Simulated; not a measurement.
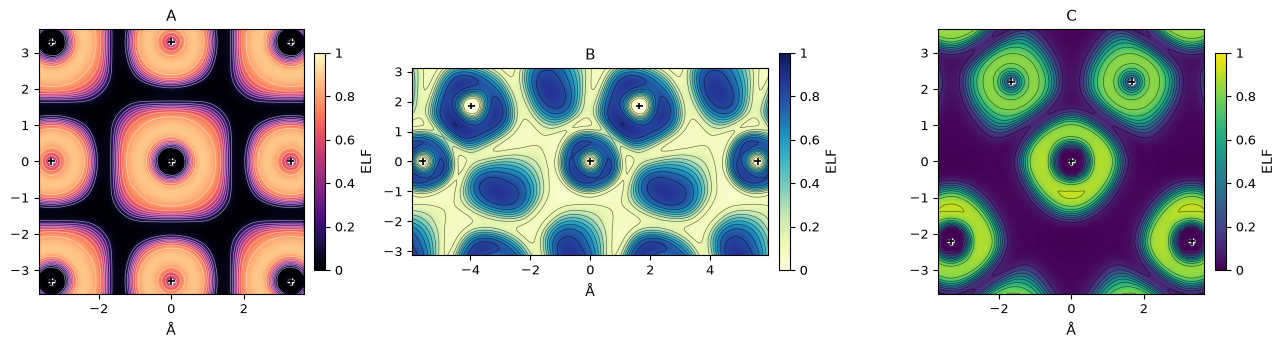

The electron localisation function of 3 systems, each on a plane through atoms (crosses mark nuclei in the plane).

Computed with Kohn-Sham DFT of a periodic cell, HSE06 form with a typed share of exact exchange, built-in PAW.

System 1: BaO, the (110) plane of the conventional cell. Space group P6₃/mmc; a structure from a database of computed crystals, not necessarily the ambient phase; computed pressure about −2 GPa in this cell.

```xyz
4
Lattice="3.8186 0.0000 0.0000 -1.9093 3.3070 0.0000 0.0000 0.0000 6.6542" Properties=species:S:1:pos:R:3 pbc="T T T"
Ba    1.9093    1.1023    4.9906
Ba    0.0000    2.2047    1.6635
O     0.0000    0.0000    0.0000
O     0.0000    0.0000    3.3271
```

System 2: ZrS₂, the (111) plane of the conventional cell. Space group P-6m2; a generated structure, not necessarily the stable one.

```
Zr S
1.0
     4.27540    0.00000    0.00000
    -2.13770    3.70261    0.00000
     0.00000    0.00000    3.60900
Zr S
1 2
Direct
  0.66667 0.33333 0.50000
  0.00000 0.00000 0.50000
  0.33333 0.66667 0.00000
```

System 3: KBr, the (001) plane of the conventional cell. Space group Fm-3m.

```
Br K
1.0
     6.60000    0.00000    0.00000
     0.00000    6.60000    0.00000
     0.00000    0.00000    6.60000
Br K
4 4
Cartesian
  3.3000 0.0000 0.0000
  0.0000 3.3000 0.0000
  0.0000 0.0000 3.3000
  3.3000 3.3000 3.3000
  0.0000 0.0000 0.0000
  3.3000 3.3000 0.0000
  3.3000 0.0000 3.3000
  0.0000 3.3000 3.3000
```

**Which map belongs to which system?**

Panel A is system 3, KBr: the plane holds Br and K. K–Br (3.30 Å): the ELF is about 0.10 at the midpoint (a closed-shell, largely ionic contact). Panel B is system 2, ZrS₂: the plane holds Zr and S. Zr–S (2.47 Å): the ELF peaks at about 0.90 in the valence shell of S, 0.8 Å from its nucleus, and is about 0.50 at the midpoint. Panel C is system 1, BaO: the plane holds Ba and O. Ba–O (2.76 Å): the ELF is about 0.15 at the midpoint; an ionic contact with no shared pair.

Time and hardware: 3 timed runs behind this (inputs of 2 to 4 atoms) needed 8 to 13 s of wall time each, on 2 threads of Arm Neoverse V1 or Arm Neoverse V2. Launch command: `dft run input.yaml --threads 2 --pin off --max-ram 5632MiB --backend cpu --events-out ev --progress --plain --runs-dir out`. The hosts were shared, so the times are rough. The program was a development build.
